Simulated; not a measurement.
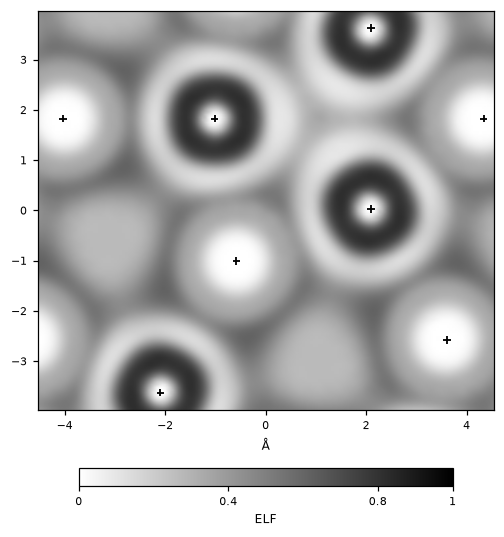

The ELF on a plane through atoms (crosses mark nuclei in the plane).

Method: DFT LDA, scalar-relativistic, plane waves, PAW.

Candidates:
A. Zr$_{5}$Sn$_{3}$, a = 8.37 Å, b = 8.37 Å, c = 5.69 Å, α = 90.00°, β = 90.00°, γ = 120.00°. Space group P6₃/mcm; a cell that goes back to a database of computed crystals (as listed there, or changed since), not necessarily the ambient phase.
B. Ge, a = 5.62 Å, b = 5.62 Å, c = 5.62 Å, α = 90.00°, β = 90.00°, γ = 90.00°. Space group Fd-3m.
C. TaAs, a = 3.41 Å, b = 3.41 Å, c = 11.51 Å, α = 90.00°, β = 90.00°, γ = 90.00°. Space group I4₁md; a cell that goes back to a database of computed crystals (as listed there, or changed since), not necessarily the ambient phase.

**Which candidate gave the map?**

Candidate A: Zr$_{5}$Sn$_{3}$ on the (001) plane of the conventional cell, which holds Zr and Sn. Zr–Sn (2.87 Å): the ELF is about 0.30 at the midpoint: no shared electron pair shows on this line. Zr–Sn (3.02 Å): the ELF is about 0.35 at the midpoint.

Timing: 3 timed runs behind this (LDA cell relaxation; inputs of 2 to 16 atoms) took 23 s to 5.9 min of wall time each, on 1 to 4 threads of Arm Neoverse V1 or Arm Neoverse V2. The hosts were shared, so the times are rough. The program was a development build.
